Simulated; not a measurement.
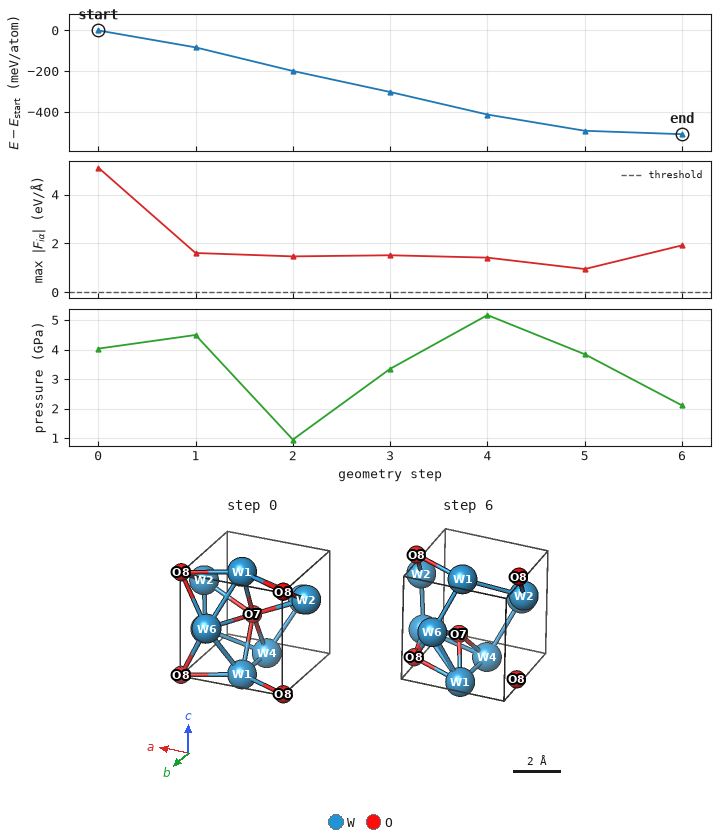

First and last geometry of a relaxation of solid W₃O (set up in P1), with the history of the run. The picture is a ball-and-stick view of the cell of the calculation, seen from a free direction.

Case: all atoms moved at random, sigma 0.05 Å for each component; relaxed back.

Method: DFT PBEsol, scalar-relativistic, plane waves, PAW. (plane-wave cutoff 420 eV; k-point mesh 8 × 8 × 8; occupations gaussian; smearing width 0.15 eV; no spin polarisation; cell and atoms relaxed; force threshold 0.01 eV/Å; at most 80 steps)

What do the curves and the structures tell?

Answer. The run was cut off at its time limit before it had confirmed the relaxation, so the last structure need not be the relaxed one. The largest moves relative to the cell, 1.02 Å, are those of O atoms. By element the largest moves are O 1.02 Å, W 0.35 Å. The drawn cell changes as follows: a 4.831 → 5.024 Å (+4.0 %), b 4.831 → 5.025 Å (+4.0 %), c 4.831 → 4.796 Å (−0.7 %), α 90.0° → 92.8°, β 90.0° → 91.2°, γ 90.0° → 98.0°; the volume changes by +6.1 %. Near-neighbour distances that change, for instance: O–W 2.722 → 3.611 Å, O–W 2.798 → 3.667 Å, O–W 2.809 → 3.615 Å, W–W 2.865 → 3.571 Å. Bond angles that change, for instance: W–O–W 61.9° → 102.3°, W–O–W 66.8° → 105.1°, W–O–W 116.3° → 154.5°. The space group stays P1 (No. 1). Over 6 geometry steps the energy falls by 509 meV per atom. The largest force component goes from 5.1 to 1.9 eV/Å. The pressure goes from 4.03 to 2.10 GPa.

The PBEsol cell relaxation behind this (8 atoms in its input) was stopped at its time limit after 25 min of wall time on 2 threads of Arm Neoverse N1, with a peak memory of 1.4 GiB. The command was `dft run input.yaml --threads 2 --pin off --max-ram 5120MiB --backend cpu --events-out ev --progress --plain --runs-dir out`. The host was shared, so the time is rough. The program was a development build.
